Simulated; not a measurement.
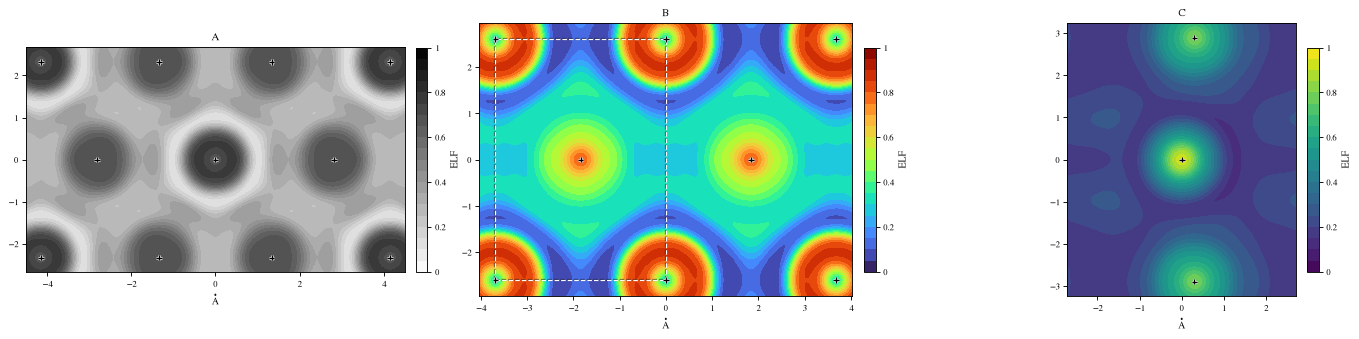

The electron localisation function of 3 systems, each on a plane through atoms (crosses mark nuclei in the plane).

The calculation used an electronic-structure code, DFT PBEsol, scalar-relativistic, plane waves, PAW.

System 1: CdAu, the (11̄0) plane of the conventional cell. Space group Amm2; changed on purpose from its base cell (atom 1 (Cd) moved by (-0.300, +0.000) A along [1 1 0] and z); not relaxed (largest force 1.3 eV/Å); computed without spin polarisation.

```yaml
crystal:
  lattice:
    - [0.00000, 0.00000, 3.34000]
    - [3.34000, -3.34000, 0.00000]
    - [3.34000, 3.34000, 0.00000]
  atoms:
    - { symbol: Cd, position: [0.50000, 0.00000, 0.43649] }
    - { symbol: Cd, position: [0.50000, 0.50000, 0.93649] }
    - { symbol: Au, position: [0.00000, 0.00000, 0.00000] }
    - { symbol: Au, position: [0.00000, 0.50000, 0.50000] }
```

System 2: YHg, the (101) plane of the conventional cell. Space group Pm-3m; computed without spin polarisation.

```
CELL_PARAMETERS angstrom
3.68200 0.00000 0.00000
0.00000 3.68200 0.00000
0.00000 0.00000 3.68200
ATOMIC_POSITIONS crystal
Y 0.50000 0.50000 0.50000
Hg 0.00000 0.00000 0.00000
```

System 3: VPt₂, the (110) plane of the conventional cell. Space group Immm; computed without spin polarisation.

```xyz
6
Lattice="2.7074 0.0000 0.0000 0.0000 3.7844 0.0000 0.0000 0.0000 8.3002" Properties=species:S:1:pos:R:3 pbc="T T T"
V     0.0000    0.0000    0.0000
V     1.3537    1.8922    4.1501
Pt    0.0000    0.0000    2.8156
Pt    1.3537    1.8922    6.9657
Pt    0.0000    0.0000    5.4846
Pt    1.3537    1.8922    1.3345
```

Q: Which map belongs to which system?

A: Panel A is system 3, VPt₂: the plane holds V and Pt. Pt–Pt (2.67 Å): the ELF is about 0.30 at the midpoint (no shared electron pair shows on this line). Panel B is system 2, YHg: the plane holds Y and Hg. Y–Hg (3.19 Å): the ELF is about 0.25 at the midpoint: no shared electron pair shows on this line. Panel C is system 1, CdAu: the plane holds Cd and Au. Cd–Au (2.91 Å): the ELF is about 0.20 at the midpoint; no localised pair shows between them.

Wall time of the runs: PBEsol single point (2 runs, 2 atoms), 6 to 42 s each; PBEsol cell relaxation (3 atoms), 7.4 min. They ran on one thread of Arm Neoverse V1 or Arm Neoverse V2. Launch command: `dft run input.yaml --threads 1 --pin off --max-ram 2560MiB --backend cpu --events-out ev --progress --plain --runs-dir out`. Each time covers all that its run computed. The hosts were shared, so the times are rough. The program was a development build.
